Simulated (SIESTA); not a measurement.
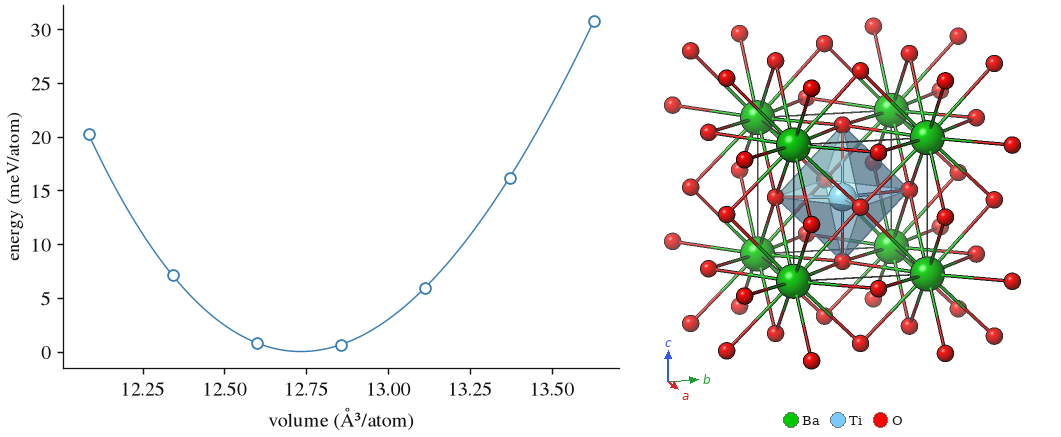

The plot gives the computed energy against volume for BaTiO₃, space group P4mm (No. 99). The conventional cell is drawn beside the plot.

Cell as given: a = 4.000 Å, b = 4.000 Å, c = 4.018 Å, α = 90.00°, β = 90.00°, γ = 90.00°; 5 atoms.

How it was computed, with SIESTA 5.4.2: DFT in numerical atomic orbitals with pseudopotentials, no spin polarisation; energies at scaled volumes of the given cell, shape and fractions fixed, counted from the fit's minimum, third-order Birch-Murnaghan fit. Level: PBEsol.

- k mesh: 5×5×5
- occupations: Fermi–Dirac
- smearing width: 0.05 eV
- potentials: PseudoDojo 0.4 standard, converted to PSML, two zetas on semicore shells
- program settings: basis DZP, mesh cutoff 800 Ry

Q: What equilibrium volume and bulk modulus follow from the curve?

A: A third-order Birch–Murnaghan fit gives V0 = 12.73 Å³/atom, B0 = 178 GPa and B′ = 4.6.

Limits of the calculation: mulliken charges mean little with such far-reaching orbitals; the atomic fractions, and in a volume scan the shape, are frozen while scaling, which makes layered, chain and framework solids too stiff.

The computed values:

```json
{"volume (Å³/atom)": "12.08", "energy (meV/atom)": "20.24"}
{"volume (Å³/atom)": "12.34", "energy (meV/atom)": "7.09"}
{"volume (Å³/atom)": "12.60", "energy (meV/atom)": "0.80"}
{"volume (Å³/atom)": "12.86", "energy (meV/atom)": "0.65"}
{"volume (Å³/atom)": "13.11", "energy (meV/atom)": "5.96"}
{"volume (Å³/atom)": "13.37", "energy (meV/atom)": "16.16"}
{"volume (Å³/atom)": "13.63", "energy (meV/atom)": "30.72"}
```

Cost: the PBEsol equation of state behind this (5 atoms in its input) took 13 min on one thread of Arm Neoverse V1. The host was shared with other jobs.
